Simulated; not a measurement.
Take the following structure.

```yaml
crystal:
  lattice:
    - [15.03017, 0.00000, 0.00000]
    - [0.00000, 3.82843, 0.00000]
    - [-4.66693, 0.00000, 8.88774]
  atoms:
    - { symbol: Y, position: [0.86294, 0.00000, 0.70673] }
    - { symbol: Y, position: [0.13706, 0.00000, 0.29327] }
    - { symbol: Y, position: [0.08941, 0.50000, 0.94819] }
    - { symbol: Y, position: [0.91059, 0.50000, 0.05181] }
    - { symbol: Cl, position: [0.04925, 0.00000, 0.73159] }
    - { symbol: Cl, position: [0.95075, 0.00000, 0.26841] }
    - { symbol: Cl, position: [0.72988, 0.50000, 0.11758] }
    - { symbol: Cl, position: [0.27012, 0.50000, 0.88242] }
    - { symbol: Cl, position: [0.15812, 0.50000, 0.51115] }
    - { symbol: Cl, position: [0.84188, 0.50000, 0.48885] }
    - { symbol: Y, position: [0.36294, 0.50000, 0.70673] }
    - { symbol: Y, position: [0.63706, 0.50000, 0.29327] }
    - { symbol: Y, position: [0.58941, 0.00000, 0.94819] }
    - { symbol: Y, position: [0.41059, 0.00000, 0.05181] }
    - { symbol: Cl, position: [0.54925, 0.50000, 0.73159] }
    - { symbol: Cl, position: [0.45075, 0.50000, 0.26841] }
    - { symbol: Cl, position: [0.22988, 0.00000, 0.11758] }
    - { symbol: Cl, position: [0.77012, 0.00000, 0.88242] }
    - { symbol: Cl, position: [0.65812, 0.00000, 0.51115] }
    - { symbol: Cl, position: [0.34188, 0.00000, 0.48885] }
```

Question: What crystal do these data define?

Answer: This is Y₂Cl₃. The lattice is base-centred monoclinic and the space group C2/m (No. 12). In the cell are 8 Y, 12 Cl, which makes 4 formula units. Each Y atom is coordinated by five Cl at 2.69 to 3.08 Å. Cl takes three kinds of site: 4i with three Y in a trigonal pyramidal arrangement at 2.69 to 2.75 Å; 4i with four Y at 2.71 to 3.08 Å; 4i with three Y in a trigonal pyramidal arrangement at 2.78 to 2.81 Å. The bonds build a three-dimensional framework.

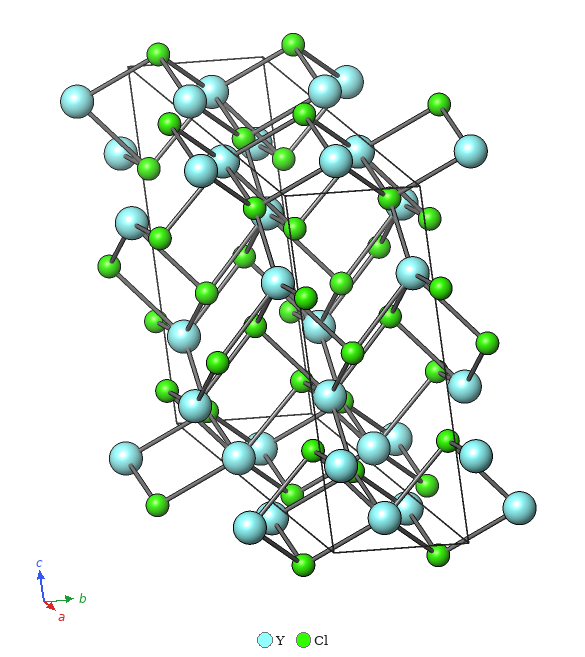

The figure gives a ball-and-stick picture of the atoms, viewed slightly off an axis. The conventional unit cell is drawn as a box. Bonded atoms from the next cells complete the picture. Colours: yttrium light teal, chlorine green.

The model was built from a structure listed in the Materials Project. Earlier steps of the study may have refined or changed the cell and positions. An electronic-structure calculation with the program was run on it.

Time and hardware: the r2SCAN+rVV10 single point behind this (10 atoms in its input) took 58 s of wall time on 4 threads of Intel Xeon at 2.7 GHz, with a peak memory of 1.9 GiB. The command was `dft run input.yaml --threads 4 --pin off --max-ram 4608MiB --backend cpu --events-out ev --progress --plain --runs-dir out`. The host was shared with other jobs. The program was a development build.
